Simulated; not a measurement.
# Geometry relaxation, with input and output: CrTe

System: CrTe (P6₃/mmc, 4 atoms in the cell).
Method: DFT PBE+U, scalar-relativistic, plane waves, PAW, Ueff = 3.7 eV on Cr d, spin-polarised.

The structure derives from an entry of the Crystallography Open Database. Figures and captions count atoms from 1; the log counts them from 0 in places.

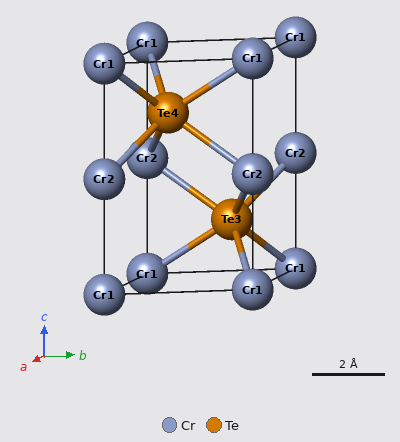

**Figure 1.** The structure as given in the input (ball-and-stick view of the cell of the calculation, seen slightly off an axis; atoms are numbered from 1 in the order of the input).

The input:
```yaml
crystal:
  lattice:
    - [4.2405174462, 0.0, 0.0]
    - [-2.1202587231, 3.6723958336, 0.0]
    - [0.0, 0.0, 6.4904770652]
  atoms:
    - { symbol: Cr, position: [0.0, 0.0, 0.0], spin: 4.37 }
    - { symbol: Cr, position: [0.0, 0.0, 0.5], spin: 4.37 }
    - { symbol: Te, position: [0.3333333333, 0.6666666667, 0.25] }
    - { symbol: Te, position: [0.6666666667, 0.3333333333, 0.75] }
basis:
  ecutwfc: 420
  ecutrho_ratio: 4
kpoints:
  mp_grid: { grid: [6, 6, 4] }
hamiltonian:
  xc: pbe
  hubbard:
    sites:
      - { species: Cr, l: d, u_eff: 3.7, starting_ns: start.occupation_matrices }
    ns_hold: { iters: 6 }
scf:
  occupations: { method: gaussian, width: 0.05 }
  lower_state_search: "off"
output:
  forces: true
  stress: true
  eigenvalues: true
  populations: true
magnetization:
  spin_polarized: true
relax:
  f_tol: 0.04
  max_steps: 40
  cell: { stress_tol: 0.4, fix: [volume] }
```

Launch command:
```bash
dft run input.yaml --threads 4 --pin off --max-ram 10240MiB --backend cpu --events-out ev --progress --plain --runs-dir out
```

Output:
```
Cr: projections on atomic orbitals take those of the free atom [Ne] 3s2 3p6 3d5 4s1, of charge +0.00 (hamiltonian.pseudopotentials.projection_atoms); the dataset's partial waves leave at most 7.0e-7 of an orbital's norm unspanned inside its sphere
Te: projections on atomic orbitals take those of the free atom [Kr] 4d10 5s2 5p4, of charge +0.00 (hamiltonian.pseudopotentials.projection_atoms); the dataset's partial waves leave at most 7.8e-6 of an orbital's norm unspanned inside its sphere
hamiltonian.hubbard.sites[].starting_ns: atoms 0, 1 take their starting occupation matrices from start.occupation_matrices, whose run converged (SHA-256 )
Engine: dft, x86_64-unknown-linux-gnu
Pseudopotentials: kind: paw
Pseudopotential: Cr, paw, valence charge 14, recommended cutoff 420 eV (normal), Cr.paw
Pseudopotential: Te, paw, valence charge 16, recommended cutoff 420 eV (normal), Te.paw
Functional definition: PBE
  parameter kappa = 0.804
  parameter beta = 0.06672455060314922
  exchange = pbe_x(kappa = kappa, mu = beta*pi^2/3)
  correlation = pbe_c(beta = beta)
Crystal: 4 atoms, lattice volume = 101.075 Å³
Basis set: ecut = 420 eV, 1959 PW (Γ), exchange–correlation on 60×60×90 points (8 copies of the dense FFT grid, shifted against one another)
Bands: 42, of which v1, the nominal top of the filled ones, is band 30 counted from 1 (29 counted from 0)
Symmetry: 24 space group operations
Space group: P63/mmc (ITA 194), of the structure as read, at distance tolerance 4.7e-5 Å
Magnetic group: BNS 194.263 (UNI 1493), of the structure as read, at distance tolerance 4.7e-5 Å
k-points: 21 of 144
Non-local potential: Cr, projectors of the file, l = 0: 3, l = 1: 2, l = 2: 3, l = 3: 1
Non-local potential: Te, projectors of the file, l = 0: 2, l = 1: 2, l = 2: 2, l = 3: 2
PAW form: soft (Blöchl's): semilocal exchange-correlation on the pseudo side does not see the compensation charge
PAW one-centre angular grid: Cr, 590 points (default); XC on 64 Gauss nodes
PAW one-centre angular grid: Te, 590 points (default); XC on 64 Gauss nodes
Initial density: superposition of atomic densities (chi_scale 0.1, normalization cell)
Starting moments: Σ|m| = 8.74 μB on 2 of 4 sites
Initial wavefunctions: pseudopotential atomic-orbital guess
Functional: x = pbe(κ = 0.804, μ = 0.2195149727645171), c = pbe(β = 0.06672455060314922)
SCF iter   1: F=—  HF=-20712.381222 eV  |F-HF|=—  |Δ(HF+E_count)|=         —  Δρ=6.31e-2 (↑6.31e-2 ↓3.25e-2)  dr2=2.83e0  dr2_m=1.88e0  M=8.000 μB ∫|m|=8.822 μB  β_m=0.30  ethr=3.10e-3  ⟨swp⟩=7.0  Hψ=7006  notcnv=0  defer=6
preconditioner: auto → Resta (q_TF=auto, 2.501 Å⁻¹)  ε∞=5.1  [insulator: Δε(μ)=0.147 eV  Ē_g=8.946 eV  σ=0.050 eV  W_gap=0.62  n_scr=22 (ndim 8)  ℏωp=18.1 eV  f_vac=0.000  D(μ)=2.47/eV (n_scr^D=22)  ε∞_Penn≈5.1]
spin=Collinear: Resta preconditioning applied to the charge; magnetization (m = ρ↑ − ρ↓) channel mixes plain (no charge-response kernel on spin).
SCF iter   2: F=—  HF=-20712.419648 eV  |F-HF|=—  |Δ(HF+E_count)|=   3.84e-2  Δρ=2.65e-2 (↑2.65e-2 ↓2.54e-2)  dr2=4.00e-1  dr2_m=5.57e-1  M=8.000 μB ∫|m|=9.171 μB  β_m=1.00  ethr=3.10e-3  ⟨swp⟩=2.5  Hψ=2718  notcnv=0  defer=136
SCF iter   3: F=—  HF=-20713.021428 eV  |F-HF|=—  |Δ(HF+E_count)|=   6.02e-1  Δρ=6.37e-3 (↑5.54e-3 ↓6.37e-3)  dr2=6.63e-2  dr2_m=1.10e-2  M=8.000 μB ∫|m|=9.528 μB  β_m=1.00  ethr=6.66e-4  ⟨swp⟩=2.6  Hψ=2907  notcnv=0  defer=136
SCF iter   4: F=—  HF=-20712.955767 eV  |F-HF|=—  |Δ(HF+E_count)|=   6.57e-2  Δρ=1.56e-3 (↑1.56e-3 ↓1.18e-3)  dr2=4.77e-3  dr2_m=6.03e-4  M=8.000 μB ∫|m|=9.608 μB  β_m=1.00  ethr=1.10e-4  ⟨swp⟩=2.5  Hψ=3448  notcnv=0  defer=136
SCF iter   5: F=—  HF=-20712.938172 eV  |F-HF|=—  |Δ(HF+E_count)|=   1.76e-2  Δρ=1.35e-3 (↑1.35e-3 ↓4.64e-4)  dr2=4.36e-3  dr2_m=3.74e-4  M=8.000 μB ∫|m|=9.648 μB  β_m=0.30  ethr=7.96e-6  ⟨swp⟩=2.0  Hψ=2736  notcnv=0  defer=136
Mixer restart at iter 5: flushing history
spin-set hold released at iteration 5 (site moments contracting): the magnetisation degrees of freedom join the quasi-Newton model from the next iteration; the mixer history was flushed
SCF iter   6: F=—  HF=-20712.925957 eV  |F-HF|=—  |Δ(HF+E_count)|=   1.22e-2  Δρ=6.84e-4 (↑6.84e-4 ↓3.38e-4)  dr2=1.66e-3  dr2_m=5.34e-5  M=8.000 μB ∫|m|=9.639 μB  β_m=0.65  ethr=7.27e-6  ⟨swp⟩=1.0  Hψ=1628  notcnv=0  defer=136
SCF iter   7: F=—  HF=-20712.915284 eV  |F-HF|=—  |Δ(HF+E_count)|=   1.07e-2  Δρ=3.23e-4 (↑3.23e-4 ↓2.46e-4)  dr2=3.04e-4  dr2_m=2.16e-6  M=8.000 μB ∫|m|=9.630 μB  β_m=0.65  ethr=2.77e-6  ⟨swp⟩=2.0  Hψ=3146  notcnv=0  defer=136
Mixer restart at iter 7: flushing history
SCF iter   8: F=—  HF=-20712.916651 eV  |F-HF|=—  |Δ(HF+E_count)|=         —  Δρ=1.34e-4 (↑1.34e-4 ↓9.60e-5)  dr2=4.49e-5  dr2_m=6.40e-6  M=8.000 μB ∫|m|=9.630 μB  β_m=0.65  ethr=5.07e-7  ⟨swp⟩=2.0  Hψ=2641  notcnv=0  defer=136
SCF iter   9: F=—  HF=-20712.917621 eV  |F-HF|=—  |Δ(HF+E_count)|=   9.70e-4  Δρ=8.11e-5 (↑6.80e-5 ↓8.11e-5)  dr2=1.61e-5  dr2_m=3.05e-6  M=8.000 μB ∫|m|=9.636 μB  β_m=0.82  ethr=7.48e-8  ⟨swp⟩=1.9  Hψ=1886  notcnv=0  defer=136
SCF iter  10: F=—  HF=-20712.917823 eV  |F-HF|=—  |Δ(HF+E_count)|=   2.02e-4  Δρ=4.60e-5 (↑4.60e-5 ↓3.64e-5)  dr2=2.36e-6  dr2_m=1.29e-6  M=8.000 μB ∫|m|=9.641 μB  β_m=0.91  ethr=2.69e-8  ⟨swp⟩=2.0  Hψ=2131  notcnv=0  defer=136
SCF iter  11: F=—  HF=-20712.917827 eV  |F-HF|=—  |Δ(HF+E_count)|=   4.12e-6  Δρ=7.57e-6 (↑7.57e-6 ↓6.56e-6)  dr2=3.27e-7  dr2_m=7.30e-9  M=8.000 μB ∫|m|=9.642 μB  β_m=0.96  ethr=3.93e-9  ⟨swp⟩=2.0  Hψ=2116  notcnv=0  defer=136
SCF iter  12: F=—  HF=-20712.917828 eV  |F-HF|=—  |Δ(HF+E_count)|=   3.42e-7  Δρ=1.85e-5 (↑1.85e-5 ↓2.96e-6)  dr2=3.77e-7  dr2_m=6.71e-8  M=8.000 μB ∫|m|=9.642 μB  β_m=0.88  ethr=1.67e-10  ⟨swp⟩=11.4  Hψ=8002  notcnv=0
SCF iter  13: F=-20712.917828 eV  HF=-20712.917827 eV  |F-HF|=1.27e-8  |Δ(HF+E_count)|=   5.22e-8  Δρ=1.53e-6 (↑1.53e-6 ↓1.48e-6)  dr2=1.51e-8  dr2_m=8.41e-11  M=8.000 μB ∫|m|=9.642 μB  ethr=1.67e-10  ⟨swp⟩=3.2  Hψ=5909  notcnv=0
SCF 1 converged in 13 iterations: F = -20712.917828 eV  dr2 = 1.51e-8
  greatest PAW one-centre occupation: 1.000 electrons in one spin orbital (limit 2), on the Cr atom at site 1 (counted from 0), in its partial waves of l = 0
relax step   1: F+E_penalty+E_count = -20712.91782750 eV  Δ(F+E_penalty+E_count) = +0.000e0 eV  max|allowed force component| = 5.782e-19 eV/Å  Δτ_max = 0.0000 Å  P = -0.126 GPa  Ω = 101.075 Å³  fix = [volume]  reactions: volume -0.126 GPa  (13 SCF iters, dr2 threshold 1.00e-7 eV, accepted)
Initial density: handed on by an earlier stage of this run
Starting moments: Σ|m| = 8.74 μB on 2 of 4 sites; this step starts from the density that it was given
Initial wavefunctions: pseudopotential atomic-orbital guess (no wavefunctions were taken with the density)
iter 1 solved again at ethr=8.24e-8 eV; its pass at ethr=3.10e-3 eV (dr2=4.94e-5 eV) is discarded
SCF iter   1: F=—  HF=-20712.917828 eV  |F-HF|=—  |Δ(HF+E_count)|=         —  Δρ=1.44e-6 (↑1.42e-6 ↓1.44e-6)  dr2=1.38e-8  dr2_m=4.75e-11  M=8.000 μB ∫|m|=9.642 μB  β_m=0.30  ethr=8.24e-8  ⟨swp⟩=4.0  Hψ=12010  notcnv=0
eigensolver tolerance schedule: the retry pair's looser diagonalisation over-reported the residual by 3573.15 of it (diagonalisation noise at 0.10 of the residual, at the tolerance the schedule requests for it); recorded, not acted on — ethr = c·dr2/N_el stays at c = 1.0e-1
preconditioner: auto → Kerker (q_TF=auto, 2.501 Å⁻¹)  [metal: Δε(μ)=0.032 eV  Ē_g=8.903 eV  σ=0.050 eV  W_gap=0.33  n_scr=22 (ndim 8)  ℏωp=18.1 eV  f_vac=0.014  D(μ)=2.46/eV (n_scr^D=22)]
spin=Collinear: Kerker preconditioning applied to the charge; magnetization (m = ρ↑ − ρ↓) channel mixes plain (no charge-response kernel on spin).
SCF iter   2: F=—  HF=-20712.917827 eV  |F-HF|=—  |Δ(HF+E_count)|=   4.70e-8  Δρ=1.31e-6 (↑1.31e-6 ↓1.26e-6)  dr2=1.17e-8  dr2_m=5.15e-11  M=8.000 μB ∫|m|=9.642 μB  β_m=0.65  ethr=2.31e-11  ⟨swp⟩=2.9  Hψ=3135  notcnv=0
SCF iter   3: F=—  HF=-20712.917828 eV  |F-HF|=—  |Δ(HF+E_count)|=   1.32e-8  Δρ=9.61e-7 (↑9.61e-7 ↓5.47e-7)  dr2=1.84e-9  dr2_m=2.10e-10  M=8.000 μB ∫|m|=9.642 μB  β_m=0.71  ethr=1.94e-11  ⟨swp⟩=2.0  Hψ=2682  notcnv=0
SCF iter   4: F=—  HF=-20712.917828 eV  |F-HF|=—  |Δ(HF+E_count)|=  7.20e-10  Δρ=4.37e-7 (↑4.37e-7 ↓2.94e-7)  dr2=7.23e-10  dr2_m=2.20e-11  M=8.000 μB ∫|m|=9.642 μB  β_m=0.75  ethr=3.06e-12  ⟨swp⟩=2.0  Hψ=2713  notcnv=0
SCF iter   5: F=—  HF=-20712.917828 eV  |F-HF|=—  |Δ(HF+E_count)|=  4.11e-10  Δρ=2.72e-7 (↑2.72e-7 ↓1.49e-7)  dr2=2.56e-10  dr2_m=1.04e-11  M=8.000 μB ∫|m|=9.642 μB  β_m=0.67  ethr=1.20e-12  ⟨swp⟩=2.0  Hψ=2235  notcnv=0
SCF iter   6: F=—  HF=-20712.917828 eV  |F-HF|=—  |Δ(HF+E_count)|=  1.13e-10  Δρ=5.33e-8 (↑5.33e-8 ↓4.19e-8)  dr2=1.35e-11  dr2_m=5.34e-13  M=8.000 μB ∫|m|=9.642 μB  β_m=0.83  ethr=1.00e-12  ⟨swp⟩=2.0  Hψ=2048  notcnv=0
SCF iter   7: F=-20712.917828 eV  HF=-20712.917828 eV  |F-HF|=7.28e-12  |Δ(HF+E_count)|=  1.09e-11  Δρ=2.17e-8 (↑2.17e-8 ↓1.08e-8)  dr2=8.39e-13  dr2_m=1.25e-13  M=8.000 μB ∫|m|=9.642 μB  ethr=1.00e-12  ⟨swp⟩=1.1  Hψ=3709  notcnv=0
SCF 2 converged in 7 iterations: F = -20712.917828 eV  dr2 = 8.39e-13
relax step   2: F+E_penalty+E_count = -20712.91782751 eV  Δ(F+E_penalty+E_count) = -3.914e-9 eV  max|allowed force component| = 7.951e-19 eV/Å  Δτ_max = 0.0000 Å  P = -0.126 GPa  Ω = 101.075 Å³  fix = [volume]  reactions: volume -0.126 GPa  stress off target by 6.40e-2 GPa on what of the cell is left free  SCF on the basis re-selected at this cell (its energy is not comparable with the rows above)  (7 SCF iters)
```

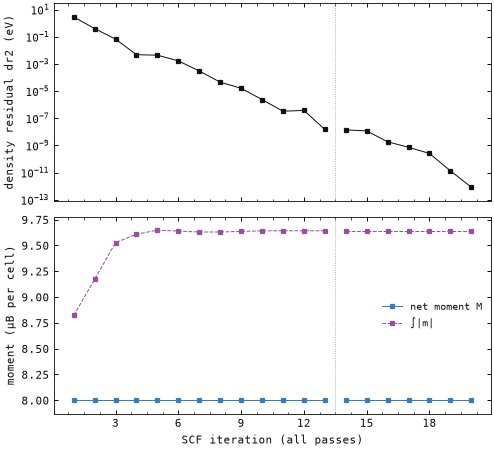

**Figure 2.** Convergence of the self-consistent field: density residual dr2 and magnetic moment against the SCF iteration. The dotted lines part the SCF passes of the relaxation: geometry steps, rejected trials and re-solves on a re-selected basis. The passes take 13 and 7 iterations. The net moment stays at 8.0 μB per cell.

```
basis re-selected at this cell: Δ(F+E_penalty+E_count) = -3.914e-9 eV, ΔP = -0.000 GPa vs the last step (what re-selecting the basis moved, of the pressure what is left beyond the Pulay correction that the steps carried, after the strain that the cell walked since its last selection, with what the two solves' SCF thresholds leave and, on support functions, any second-order correction that the steps lacked; it is no measure of the basis error at this ecutwfc). This SCF's stress stands 6.40e-2 GPa from its target on what of the cell is left free (relax.cell.stress_tol is 4.00e-1 GPa) and its largest allowed force component is 7.95e-19 eV/Å (relax.f_tol is 4.00e-2 eV/Å): within both
SCF converged after 7 iterations
Stability not checked: this state was not tested for a lower state beside it, because at the end of the SCF the Hubbard occupations were still held fixed (held_rows; see scf.lower_state_search)
Magnetization: 8.0000 μB (34.0000 up, 26.0000 down)
Absolute magnetization: 9.6492 μB (∫|ρ↑−ρ↓|, with the PAW one-centre terms)
Spin contamination: 0.6646 ħ² per cell (⟨S²⟩ above its minimum at these occupations)
Per-site moments (μB) at R_I (Å): [(4.0670221971967155, 1.2115771298685503), (4.067022197196706, 1.21157712986855), (-0.326720019680068, 1.2115771298685503), (-0.32672001968006686, 1.21157712986855)]
Free energy (F): -20712.917828 eV
Harris-Foulkes:  -20712.917828 eV  (|F-HF|=7.28e-12)
Internal energy: -20712.914750 eV  (E = F + TS)
E sigma→0 (E₀):  -20712.916289 eV
Entropy (-TS):   -0.003077 eV (-0.769 meV/atom)
Fermi energy:    10.053313 eV
--- Per-component energies (eV) ---
  E_band       = -1005.351762
  E_kinetic    = 1045.894831
  E_local      = -5864.403262  (includes V_loc(G=0)·N_el)
  E_nonlocal   = -445.360987
  E_hartree    = 3045.450125
  E_xc         = -523.104953
  E_vxc        = -557.984479  (∫ρ·V_xc dr)
  E_hubbard    = 1.995860  (on-site DFT+U / exact-exchange correction)
  E_vhub       = -14.146813  (the Hubbard potential's part of the band-sum identity)
  E_paw        = -11729.312441  (= ΣΔE_a)
  E_vpaw       = -1260.251590  (= ΣTr[D̂ρ^β])
  E_aug_tail   = 0.000372  (compensation charges beyond the density's cutoff)
  E_ewald      = -6244.074295
  E_smearing   = -0.003077  (= −TS)
  E_closure    = 0.000000  (closes the sum)
  Σ components = -20712.917828   (vs F -20712.917828, Δ=0.00e0)
  E_U(N_0), held occupations = 1.995874403 eV
--- Specified on-site occupations, and those of the state reported ---
  electrons in the specified blocks: 9.8734 specified, 9.8046 found
  site 0 (l=d) ↓: largest change of an orbital's occupation 0.0175; electrons 0.3042 specified, 0.2539 found; spectral distance 0.0263
  site 1 (l=d) ↓: largest change of an orbital's occupation 0.0175; electrons 0.3042 specified, 0.2539 found; spectral distance 0.0263
  site 1 (l=d) ↑: largest change of an orbital's occupation 0.0052; electrons 4.6325 specified, 4.6484 found; spectral distance 0.0079
  site 0 (l=d) ↑: largest change of an orbital's occupation 0.0052; electrons 4.6325 specified, 4.6484 found; spectral distance 0.0079
--- Forces (eV/Å), atoms counted from 1 ---
  atom   1  Cr    -0.00000000     0.00000000    -0.00000000
  atom   2  Cr     0.00000000     0.00000000     0.00000000
  atom   3  Te     0.00000000     0.00000000     0.00000000
  atom   4  Te    -0.00000000    -0.00000000     0.00000000
  max |Σ_I F_I| component: 2.89e-19 eV/Å
--- Stress (GPa, compression-positive) ---
       -0.158213       0.000000       0.000000
       -0.000000      -0.158213       0.000000
        0.000000       0.000000      -0.062223
  P = ⅓ Tr σ = -0.1262 GPa (-1.262 kbar)
--- Band table (eV; the first three rows and the last of 42) ---
  k-point 0 ↑: bands = ["-62.0436", "-62.0430", "-33.4775", "-33.4481", "-33.4481", "-33.4445", "-33.4445", "-33.4375", "-26.5176", "-26.5176", "-26.5161", "-26.5161", "-26.5119", "-26.5119", "-26.5074", "-26.5074", "-26.4999", "-26.4985", "-1.9399", "-0.5259", "4.4684", "6.2724", "6.2724", "6.4368", "7.0770", "7.0770", "7.3811", "7.3811", "8.1920", "8.1920", "8.9148", "9.5501", "9.5501", "10.2576", "11.6585", "11.6585", "12.2975", "12.6898", "15.2884", "15.2884", "17.2436", "17.2436"]
  k-point 1 ↑: bands = ["-62.0428", "-62.0423", "-33.4720", "-33.4476", "-33.4476", "-33.4450", "-33.4450", "-33.4437", "-26.5174", "-26.5174", "-26.5163", "-26.5163", "-26.5112", "-26.5112", "-26.5080", "-26.5080", "-26.4997", "-26.4987", "-1.7836", "-0.8100", "5.0048", "6.4123", "6.4123", "6.4952", "7.1623", "7.1623", "7.2173", "7.2173", "7.8173", "7.8173", "8.5991", "9.1322", "10.0807", "10.0807", "11.4665", "11.4665", "13.1051", "13.3015", "15.3528", "15.3528", "16.4507", "16.4507"]
  k-point 2 ↑: bands = ["-62.0419", "-62.0419", "-33.4582", "-33.4582", "-33.4463", "-33.4463", "-33.4463", "-33.4463", "-26.5169", "-26.5169", "-26.5169", "-26.5169", "-26.5096", "-26.5096", "-26.5096", "-26.5096", "-26.4992", "-26.4992", "-1.3545", "-1.3545", "6.1027", "6.1027", "6.7919", "6.7919", "6.7919", "6.7919", "7.4050", "7.4050", "7.4050", "7.4050", "8.2610", "8.2610", "10.8941", "10.8941", "10.8941", "10.8941", "13.7736", "13.7736", "15.6802", "15.6802", "15.6802", "15.6802"]
  k-point 20 ↓: bands = ["-58.0108", "-58.0108", "-29.4687", "-29.4687", "-29.4661", "-29.4661", "-29.4652", "-29.4652", "-26.5769", "-26.5769", "-26.5767", "-26.5767", "-26.5708", "-26.5708", "-26.5704", "-26.5704", "-26.5638", "-26.5638", "-0.7439", "-0.7439", "6.0715", "6.0715", "6.2766", "6.2766", "8.6594", "8.6594", "13.6256", "13.6256", "14.0948", "14.0948", "14.5609", "14.5609", "14.7755", "14.7755", "15.5829", "15.5829", "15.5916", "15.5916", "15.7972", "15.7972", "18.3039", "18.3039"]
Occupation matrices written to [file]
--- Relaxed structure (1 steps of the walk, 1 accepted, 1 SCFs on fresh bases) ---
  F+E_penalty+E_count = -20712.91782751 eV   max|allowed force component| = 7.951e-19 eV/Å   (the final SCF, on the basis selected at the relaxed cell)
  cell:  # Å, volume = 101.0753 Å³
    - [4.240517446199821, 0.0, 0.0]
    - [-2.1202587230999104, 3.672395833600156, 0.0]
    - [0.0, 0.0, 6.4904770652]
  atoms:
    - { symbol: Cr, position: [0.0, 0.0, 0.0] }
    - { symbol: Cr, position: [0.0, 0.0, 0.49999999999999994] }
    - { symbol: Te, position: [0.33333333333333326, 0.6666666666666666, 0.24999999999999997] }
    - { symbol: Te, position: [0.6666666666666667, 0.33333333333333326, 0.7499999999999999] }
--- Löwdin populations: 4 sites ---
  site symbol       q [e]    m [muB]
     0     Cr     13.4702     4.4866
     1     Cr     13.4702     4.4866
     2     Te     16.4120    -0.5335
     3     Te     16.4120    -0.5335
  spilling = 0.003929 (of n_electrons = 60.000000)
```

Trajectory as extended XYZ (Å, eV, eV/Å), 2 frames, from step=1 to step=2:
```
4
Lattice="4.2405 0.0000 0.0000 -2.1203 3.6724 0.0000 0.0000 0.0000 6.4905" Properties=species:S:1:pos:R:3:forces:R:3 step=1 energy=-20712.91783 pressure_GPa=-0.13
Cr    0.0000    0.0000    0.0000    0.0000   0.0000   0.0000
Cr    0.0000    0.0000    3.2452    0.0000   0.0000   0.0000
Te    0.0000    2.4483    1.6226    0.0000   0.0000   0.0000
Te    2.1203    1.2241    4.8679    0.0000   0.0000   0.0000
4
Lattice="4.2405 0.0000 0.0000 -2.1203 3.6724 0.0000 0.0000 0.0000 6.4905" Properties=species:S:1:pos:R:3:forces:R:3 step=2 energy=-20712.91783 pressure_GPa=-0.13
Cr    0.0000    0.0000    0.0000    0.0000   0.0000   0.0000
Cr    0.0000    0.0000    3.2452    0.0000   0.0000   0.0000
Te    0.0000    2.4483    1.6226    0.0000   0.0000   0.0000
Te    2.1203    1.2241    4.8679    0.0000   0.0000   0.0000
```

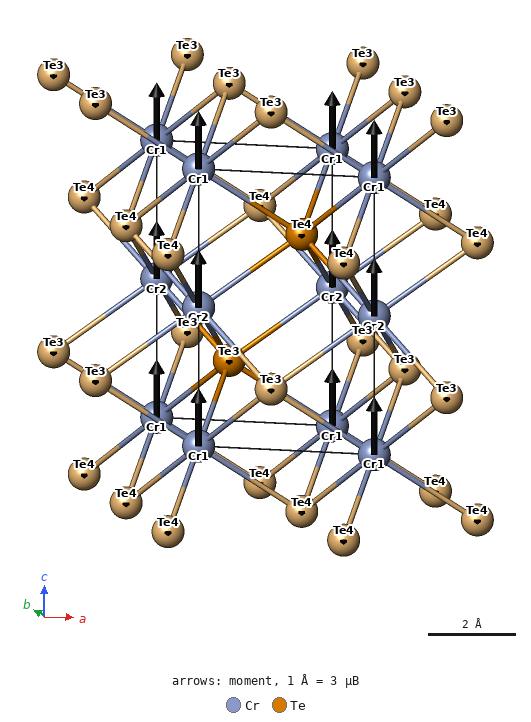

**Figure 3.** Magnetic moments of the sites as black arrows (ball-and-stick view of the cell of the calculation, seen slightly off an axis; neighbours outside the cell are drawn fainter; atoms are numbered from 1 in the order of the input); small moments hardly show. The run is collinear, so the axis drawn is arbitrary. Site moments: Cr1, Cr2 (4.07 μB); Te3, Te4 (−0.33 μB). They are counted near the atoms and needn't add up to the moment of the cell.

Results in brief:

```tsv
quantity	value
outcome	converged
space group (tolerance 0.01 Å)	P6₃/mmc (194)
electrons treated	60
free energy	−20712.9178 eV
Fermi energy	10.053 eV
gap on the k-point mesh	none (metallic)
net moment of the cell	8.00 μB
integrated absolute moment	9.65 μB
pressure	−0.13 GPa
final volume	101.08 Å³
largest force (length of the vector) at the end	under 0.001 eV/Å
final cell	a = 4.241 Å, b = 4.241 Å, c = 6.490 Å, α = 90.00°, β = 90.00°, γ = 120.00°
hardware	4 threads of AMD EPYC (Zen 3), 189 GiB of memory available, shared host
wall time	19 s (CPU time 59 s)
peak memory	0.61 GiB
```
